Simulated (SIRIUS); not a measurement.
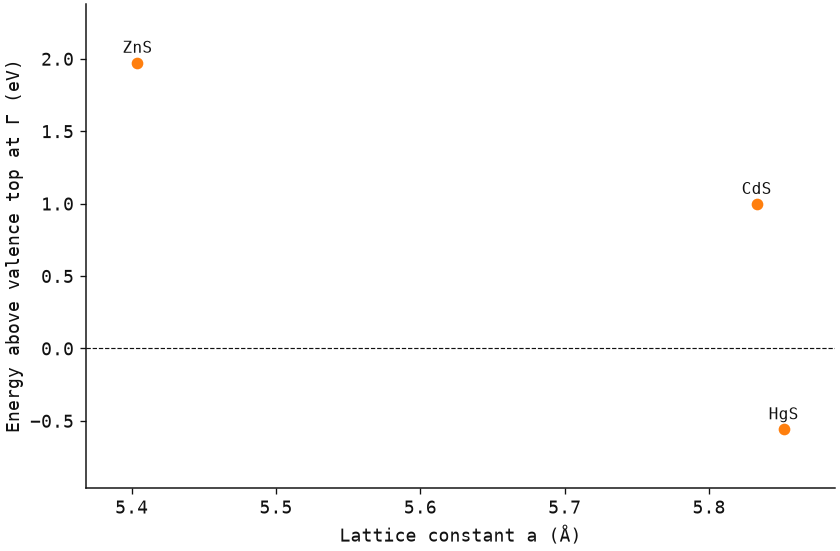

Lowest conduction level at Γ, counted from the valence-band top at Γ, for three zincblende crystals against the lattice constant, each in its database cell. A negative value at Γ means that the s-like level, then filled, lies under the p-like triplet: the bands are inverted and there is no gap. All by SIRIUS LAPW with PBEsol, without spin-orbit coupling, no moments; potentials: all-electron FP-LAPW.

**How does the value at Γ change from Zn to Hg?**

ZnS 1.97, CdS 1.00 and HgS −0.56 eV: it falls at each step to the heavier element.

| compound | a (Å) | k mesh | Γ (eV) |
| --- | --- | --- | --- |
| ZnS | 5.404 | 9×9×9 | 1.97 |
| CdS | 5.833 | 8×8×8 | 1.00 |
| HgS | 5.852 | 8×8×8 | −0.56 |

LDA, GGA and most meta-GGA functionals understate gaps. The usual form of CdS is wurtzite, though both occur. HgS: spin-orbit coupling is left out, which matters for Hg. The usual form of HgS is cinnabar. Whether the bands of zincblende HgS are inverted is disputed; GW and measurements point to a positive gap. The cells aren't all at rest for this functional, so they lie at different pressures.

Time and hardware: 3 timed runs behind this (PBEsol single point; inputs of 2 atoms) took 44 to 89 s of wall time each, on one thread of Arm Neoverse V1 or Arm Neoverse V2. The hosts were shared with other jobs.
